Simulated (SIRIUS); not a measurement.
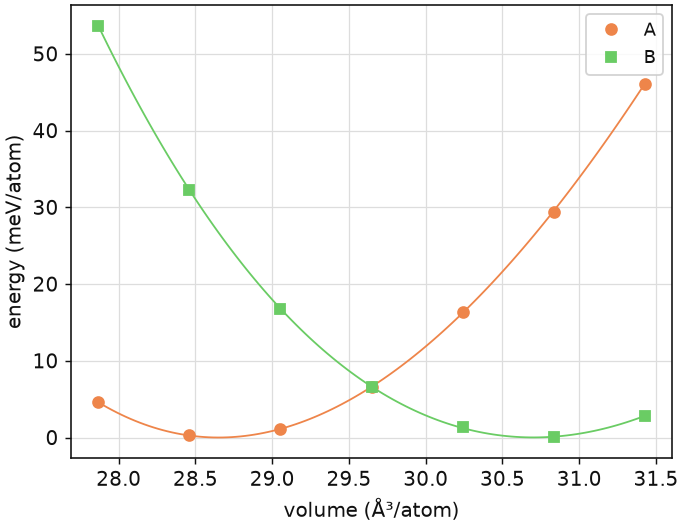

The figure compares two calculations of the energy against volume, each curve from its own zero. The first is for YSb, space group Fm-3m (No. 225).

The cell holds 2 atoms.

How it was computed, with SIRIUS 7.12.0: all-electron LAPW DFT, no spin polarisation; energies at scaled volumes of the given cell, shape and fractions fixed, counted from the fit's minimum, third-order Birch-Murnaghan fit. Level: RPBE.

k mesh 8×8×8; occupations Fermi–Dirac; smearing width 0.05 eV; potentials all electron FP LAPW; program settings basis apw+lo standard, gk cutoff 3.46 1/bohr, pw cutoff 20 1/bohr.

In the second, the level changes from RPBE to AM05.

**Which of A and B is the second calculation, and what did the change do?**

A. The equilibrium volume falls from 30.70 to 28.65 Å³/atom (−6.7 %) and the bulk modulus rises from 54.9 to 65.2 GPa (+19 %).

V0 and the bulk modulus come from third-order Birch–Murnaghan fits.

Wall time of the runs with 2 atoms in the input: AM05 equation of state, 8.1 min on one thread of Arm Neoverse V1; RPBE equation of state, 12 min on one thread of Arm Neoverse N1. This isn't a like-for-like benchmark. The hosts were shared with other jobs.
